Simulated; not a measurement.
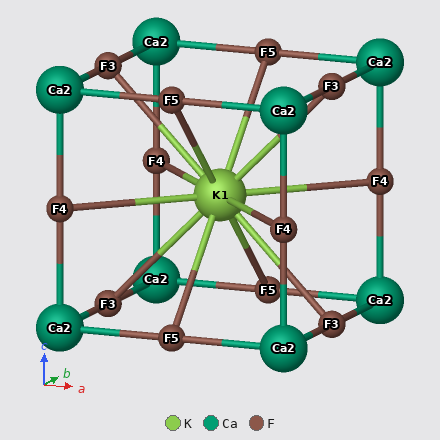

The system is KCaF3 (Pm-3m, No. 221; 5 atoms in the cell); the picture shows the reference structure. The cell is strained homogeneously, by one strain along x and y and another along z, with fractional coordinates fixed (x, y and z along the cube axes). Coordinates scanned: (1) strain along x and y; (2) strain along z. The scan uses a 5 × 5 grid. Points are written as (first, second). Energies: meV/atom, counted from the unstrained cell. The reference cell is the one listed in the database, not relaxed at this level. Computed with DFT PBEsol, scalar-relativistic, plane waves, PAW. Settings: cutoff 420 eV, k-mesh 6×6×6, gaussian smearing 0.05 eV, no spin polarisation.

Its coordinates:

```
CELL_PARAMETERS angstrom
4.48173 0.00000 0.00000
0.00000 4.48173 0.00000
0.00000 0.00000 4.48173
ATOMIC_POSITIONS crystal
K 0.50000 0.50000 0.50000
Ca 0.00000 0.00000 0.00000
F 0.00000 0.50000 0.00000
F 0.00000 0.00000 0.50000
F 0.50000 0.00000 0.00000
```

Range: strain along x and y from −3.0 to 3.0 %; strain along z from −3.0 to 3.0 %.

Question: Predict the map.

Answer: The lowest grid point is at (−1.5 %, −1.5 %), −6.8 meV/atom from the unstrained cell. No other kind of well shows on this grid. The highest grid point, (3.0 %, 3.0 %), lies 48.0 meV/atom above the lowest. The gap on the k-mesh is 6.2 eV at the lowest point and runs from 5.7 to 6.4 eV over the map.

| strain along z ↓, strain along x and y → | −3.0 | −1.5 | 0.0 | 1.5 | 3.0 |
| --- | --- | --- | --- | --- | --- |
| 3.0 | 5.4 | 5.5 | 12.1 | 24.4 | 41.2 |
| 1.5 | 0.0 | −0.8 | 5.1 | 16.5 | 32.6 |
| 0.0 | −3.2 | −5.0 | 0.0 | 10.6 | 25.9 |
| −1.5 | −4.1 | −6.8 | −2.7 | 7.0 | 21.6 |
| −3.0 | −2.0 | −5.7 | −2.5 | 6.3 | 20.0 |

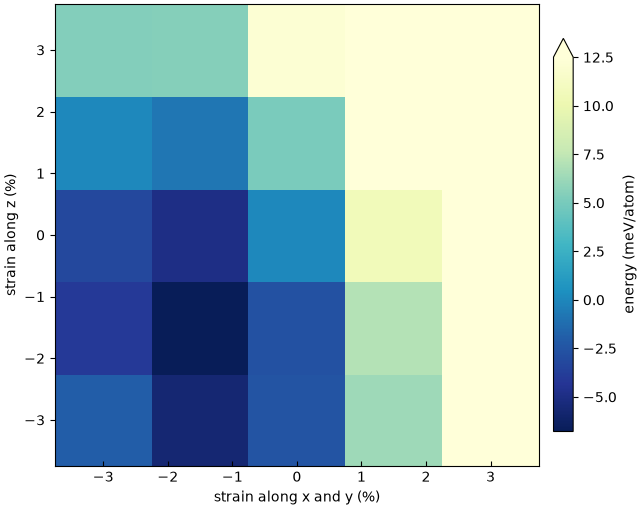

Drawn: one coloured cell a grid point, one colour for all values above the top of the scale.
